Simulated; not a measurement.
ZnCdTe$_{2}$

Space group R3m. The cell comes from a database of computed structures, not from a measurement.

Input file:

```
crystal:
  lattice:
    - [2.266627103, 1.3086377681, 7.3999045717]
    - [-2.266627103, 1.3086377681, 7.3999045717]
    - [0.0, -2.6172755361, 7.3999045717]
  atoms:
    - { symbol: Zn, position: [0.500207, 0.500207, 0.500207] }
    - { symbol: Cd, position: [0.999394, 0.999394, 0.999394] }
    - { symbol: Te, position: [0.87033, 0.87033, 0.87033] }
    - { symbol: Te, position: [0.380069, 0.380069, 0.380069] }
basis:
  ecutwfc: 500
  fft_grid_basis: typed
kpoints:
  mp_grid: { grid: [9, 9, 9] }
hamiltonian:
  xc: r2scan
scf:
  occupations: { method: gaussian, width: 0.05 }
output:
  forces: true
  stress: true
  eigenvalues: true
  bader: true
  write_density: true
  volumetric_format: npy
  elf: true
```

Run with:

```sh
dft run input.yaml --threads 1 --pin off --max-ram 2560MiB --backend cpu --events-out ev --progress --plain --runs-dir out
```

The picture shows the conventional cell (a = 4.53 Å, b = 4.53 Å, c = 22.20 Å, α = 90.00°, β = 90.00°, γ = 120.00°).

These are results of DFT r2SCAN, scalar-relativistic, plane waves, PAW, not measurements.

Question: What will a map of ρ − Σ ρ(atoms) show?

Answer: Te–Zn (2.67 Å): Δρ is +0.09 e/Å³ at the midpoint, with a peak of 0.09 e/Å³ 1.2 Å from Te: charge gathers in the bond, as in covalent bonding. Cd–Te (2.82 Å): Δρ is +0.07 e/Å³ at the midpoint, with a peak of 0.08 e/Å³ 1.2 Å from Te: covalent bond charge. Over the whole cell, outside the masked cores, the largest gain, 0.09 e/Å³, lies 1.3 Å from a tellurium nucleus and 1.4 Å from a zinc one, and the largest loss lies at the edge of the masked core of Zn. The rearranged charge, half the integral of |Δρ|, is about 0.21 e an atom. Bader charges: Zn +0.63, Cd +0.60 and Te −0.62 e.

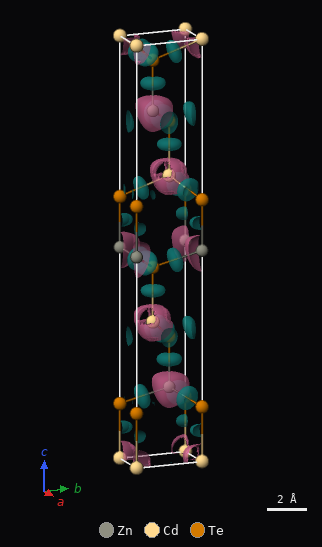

Computed deformation density: teal surfaces at +0.04 and pink ones at −0.04 e/Å³, in the conventional cell seen slightly off an axis (the regions close to the nuclei are left out).

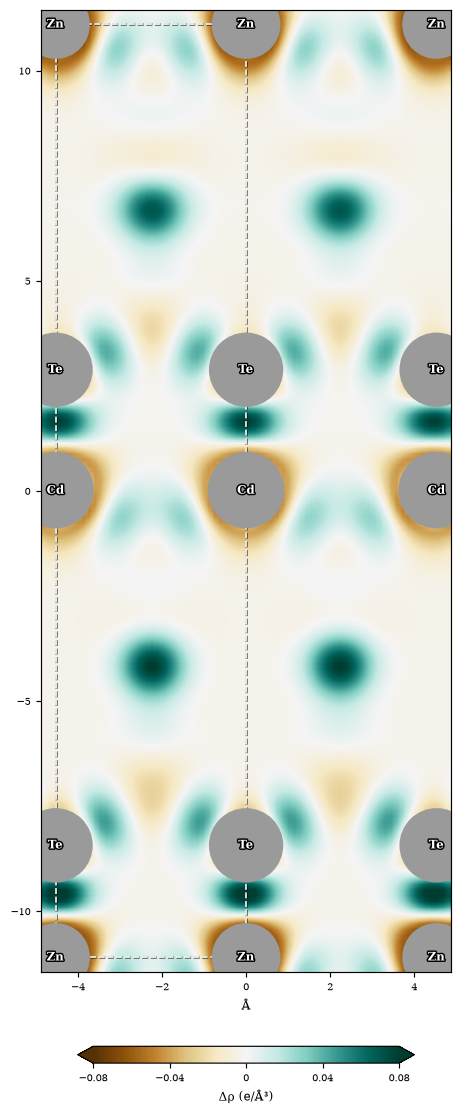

Computed deformation density: a map on the (100) plane of the conventional cell, with grey discs over the atomic cores.

Cores are masked to 0.8 Å (Zn), 0.9 Å (Cd) and 0.9 Å (Te).

In a PAW calculation such maps are meaningful between the atoms, not at the nuclei.

Time and hardware: the run behind this (4 atoms in its input) took 2.2 min of wall time on one thread of Arm Neoverse V2. The host was shared, so the time is rough. The program was a development build.
